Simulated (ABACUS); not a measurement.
# A series of single points on Nd

System: Nd (Fm-3m, 1 atom in the cell).
Method: Kohn-Sham DFT of a periodic cell, PBE, PseudoDojo NC SR 0.4.1 PBE standard, lanthanides 3+ (f in core), spin-polarised (ABACUS 3.10.1).

The 7 runs differ only in the geometry, by an even scaling of the cell at fixed fractional positions. The structure derives from a Materials Project entry.

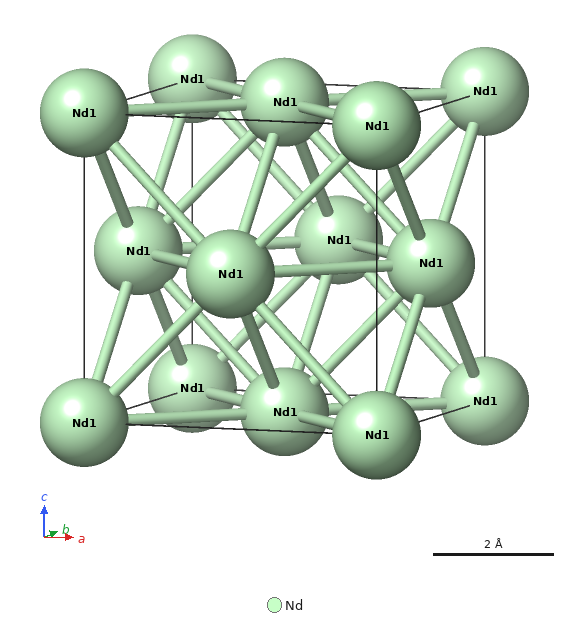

Figure 1. The structure of run 4 (ball-and-stick view of the cell 4 times as large as that of the calculation, set on its symmetry axes, seen slightly off an axis; atoms are numbered from 1 in the order of the input).

## Input of run 4
```
INPUT_PARAMETERS
suffix              Nd
calculation         scf
basis_type          pw
pseudo_dir          ./
symmetry            1
dft_functional      pbe
ecutwfc             49
pseudo_rcut         10
nspin               2
nbands              10
ks_solver           dav
smearing_method     fd
smearing_sigma      0.00367493
scf_thr             1e-08
scf_nmax            100
mixing_type         broyden
mixing_beta         0.4
cal_force           1
cal_stress          1
kpar                4
```

## File STRU of run 4
```
ATOMIC_SPECIES
Nd 144.2420 Nd.upf

LATTICE_CONSTANT
1.8897261246

LATTICE_VECTORS
0.0000000000 2.6049204508 2.6049204508
2.6049204508 0.0000000000 2.6049204508
2.6049204508 2.6049204508 0.0000000000

ATOMIC_POSITIONS
Direct

Nd
0.0
1
0.0000000000 0.0000000000 0.0000000000 1 1 1 mag 0
```

## File KPT of run 4
```
K_POINTS
0
Gamma
9 9 9 0 0 0
```

Command:
```bash
OMP_NUM_THREADS=1 mpirun -np 4 abacus > log
```

Lattice vectors (Å) and fractional positions of run 4:
```
   0.000000    2.604920    2.604920
   2.604920    0.000000    2.604920
   2.604920    2.604920    0.000000
Nd  0.000000  0.000000  0.000000
```

Run 6 differs from it as follows:
```diff
-0.0000000000 2.6049204508 2.6049204508
-2.6049204508 0.0000000000 2.6049204508
-2.6049204508 2.6049204508 0.0000000000
+0.0000000000 2.6391996509 2.6391996509
+2.6391996509 0.0000000000 2.6391996509
+2.6391996509 2.6391996509 0.0000000000
```

## Results, with one run withheld

| run | volume per atom (Å³) | free energy per atom, from the lowest run given (meV) | pressure (GPa) |
| --- | --- | --- | --- |
| 1 | 33.231 | 12.20 | 2.15 |
| 2 | 33.938 | 4.63 | 1.30 |
| 3 | 34.645 | 0.66 | 0.51 |
| 4 | 35.352 | 0.00 | −0.21 |
| 5 | 36.059 | 2.39 | −0.87 |
| 6 | 36.766 | ? | ? |
| 7 | 37.473 | 15.36 | −2.04 |

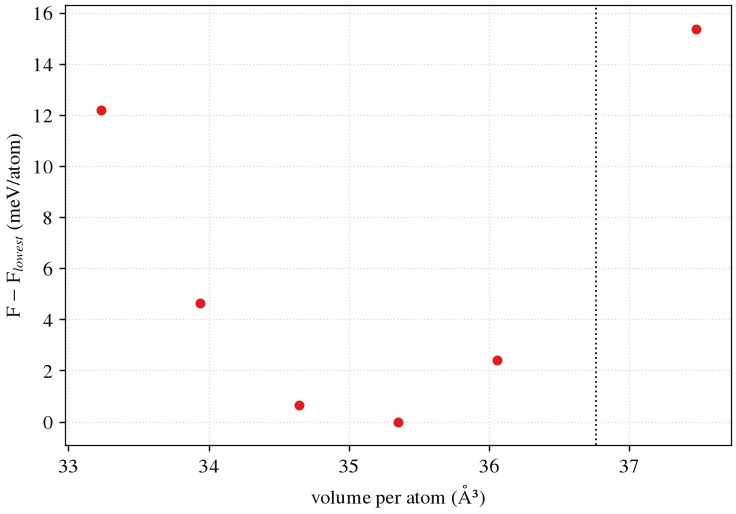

Figure 2. Free energy per atom of the runs given; the dotted line marks run 6.

Estimate the energy of run 6 from the others.

A cubic polynomial in V^(−2/3) (the Birch–Murnaghan form), fitted to the 6 runs given, misses them by under 0.01 meV per atom. With x = V^(−2/3) − 0.09333 Å⁻², it reads F = −0.11736 + 252.31 x + 9.9705e+05 x² − 4.6753e+06 x³ (meV per atom). At run 6 it gives 7.58 meV per atom, and the run itself gives 7.59. The slope of the fit gives a pressure −dF/dV of −1.48 GPa there, and the run prints −1.48 GPa. The fit has its minimum at 35.144 Å³ per atom, where V d²F/dV² gives 35.2 GPa: the bulk modulus at this level, since symmetry fixes the shape and the positions.

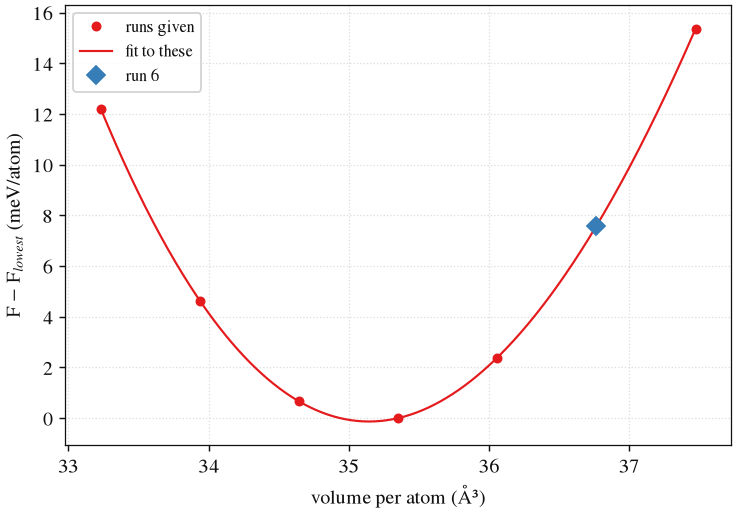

Figure 3. The fit and the withheld run.

## Some lines of the output (run 6)
```
[...]
                             Volume (A^3) = 36.766
 E_Fermi        0.7477372486         10.1734871883
 E_Fermi        0.7500653887         10.2051631593
 E_Fermi        0.7494075809         10.1962132251
 E_Fermi        0.7483715538         10.1821173523
 E_Fermi        0.7483795879         10.1822266625
 E_Fermi        0.7484215237         10.1827972280
 E_Fermi        0.7484150245         10.1827088014
 E_KS(sigma->0) -76.4407165048       -1040.0293036676
 E_Fermi        0.7484100065         10.1826405285
 final etot is -1040.0363394 eV
 EFERMI = 10.182640529 eV
 TOTAL-PRESSURE: -14.777289 KBAR
 !FINAL_ETOT_IS -1040.0363394406062980 eV
```

Notes: Points of doubt noted for this run: f electrons in core.

Cost: 7 timed runs behind this (PBE equation of state) took 2.8 to 2.9 s of wall time each (median 2.8 s), on 4 MPI ranks of Intel Xeon Platinum 8488C (Sapphire Rapids). The hosts were shared with other jobs.
